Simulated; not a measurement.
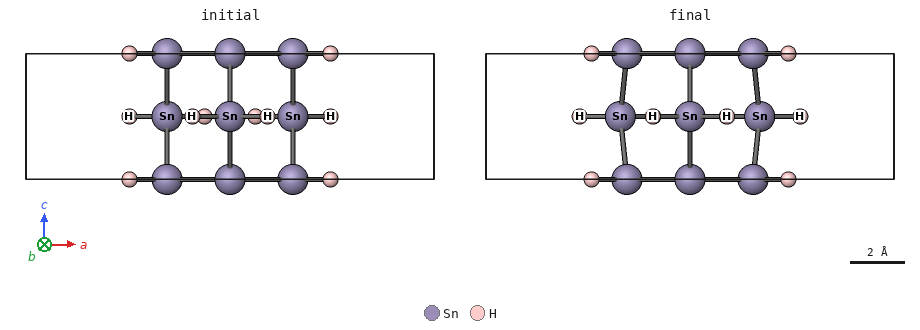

The structure of a wire of composition Sn3H4 before (left) and after (right) a relaxation, at one scale.

The picture is a ball-and-stick view of the cell of the calculation, with the vacuum cut short, seen along the b axis.

Case: wire along [1 1 0], 6 atoms a period, capped with H.

Computed with DFT PBE, scalar-relativistic, plane waves, PAW. (plane-wave cutoff 420 eV; k-point mesh 1 × 1 × 12; occupations gaussian; smearing width 0.05 eV; no spin polarisation; cell relaxed at fixed a, b, alpha, beta, gamma; force threshold 0.02 eV/Å; at most 45 steps)

> Summarise the run.

Over 6 accepted moves (8 points after the start) the energy falls by 0.144 eV per cell of the calculation. Largest force component: 0.65 eV/Å at the start, 0.017 eV/Å at the end. The line search rejected the trial step at point 1 of the run, counted from 0. At 1 point the geometry stayed and the basis and grid were re-selected for the new cell (energy shift of less than 0.05 meV per cell of the calculation at most each time). The largest moves relative to the centre of the atoms, 0.44 Å, are those of H atoms. By element the largest moves are H 0.44 Å, Sn 0.27 Å. The lattice vectors keep their values. Among the contacts that change: Sn–Sn 2.882 → 2.829 Å, H–Sn 1.720 → 1.738 Å. Among the angles between lasting bonds that change: Sn–Sn–H 109.5° → 105.6°, Sn–Sn–Sn 109.5° → 112.5°, H–Sn–H 109.5° → 106.5°.

Time and hardware: the PBE cell relaxation behind this (14 atoms in its input) took 69 s (wall time) on 4 threads of Intel Xeon 6975P-C (Granite Rapids), with a peak memory of 2.1 GiB. Command: `dft run input.yaml --threads 4 --pin off --max-ram 11264MiB --backend cpu --events-out ev --progress --plain --runs-dir out`. The host was shared, so the time is rough. The program was a development build.
